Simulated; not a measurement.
```
CELL_PARAMETERS angstrom
-5.72791 -5.72791 5.72791
5.72791 5.72791 5.72791
-5.72791 5.72791 -5.72791
ATOMIC_POSITIONS crystal
Mn 0.75003 0.49990 0.74976
Al 0.99745 0.50000 0.49748
Al 0.75011 0.74740 0.49756
Al 0.25005 0.49996 0.24977
Al 0.00234 0.75229 0.24938
Al 0.75007 0.99996 0.24977
Al 0.49778 0.50001 0.99717
Al 0.24968 0.75228 0.00201
Al 0.00235 0.99965 0.00205
Al 0.75005 0.24775 0.99713
Al 0.49786 0.74737 0.74977
Al 0.25008 0.99996 0.74977
Al 0.99746 0.24775 0.74974
Al 0.50268 0.00031 0.50237
Al 0.25048 0.25266 0.50242
Al 0.50274 0.25263 0.25015
As 0.00240 0.75237 0.00209
As 0.24869 0.75004 0.74976
As 0.00017 0.99862 0.74980
As 0.49999 0.74848 0.49968
As 0.25149 0.00143 0.50125
As 0.99860 0.24993 0.49968
As 0.75008 0.75004 0.24839
As 0.50154 0.00139 0.25118
As 0.25150 0.25146 0.25119
As 0.00012 0.50001 0.24833
As 0.75008 0.99860 0.99984
As 0.50000 0.24994 0.99830
As 0.24862 0.50002 0.99984
As 0.75004 0.24752 0.74972
As 0.49770 0.50002 0.74981
As 0.75012 0.50001 0.49742
```

Spin-polarised.

Level of theory: DFT PBE, scalar-relativistic, plane waves, PAW.

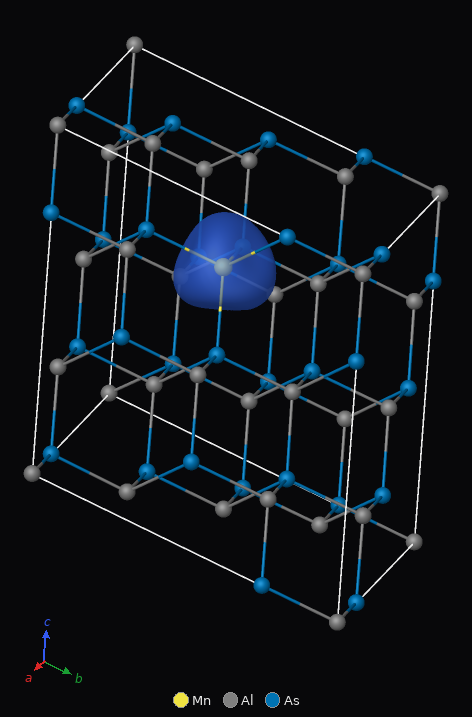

MnAl15As16 (cell charge −1, with a compensating background) (cell with a defect). Isosurface of the spin density (up minus down) at +0.03 e/Å³ (blue), seen slightly off an axis. Sticks mark near contacts.

Core electrons are frozen (PAW), and the valence fields are smoothed inside the atomic spheres.

> Describe the spin distribution.

The largest spin moments sit on Mn: +3.9 μB in one cell of 32 atoms: a single local moment. The cell of the calculation (32 atoms) carries 5.0 μB of net spin moment.

The PBE relaxation behind this (32 atoms in its input) needed 87 s of wall time on 4 threads of Intel Xeon 6975P-C (Granite Rapids), with a peak memory of 3.1 GiB. Launch command: `dft run input.yaml --threads 4 --pin off --max-ram 10240MiB --backend cpu --events-out ev --progress --plain --runs-dir out`. The host was shared, so the time is rough. The program was a development build.
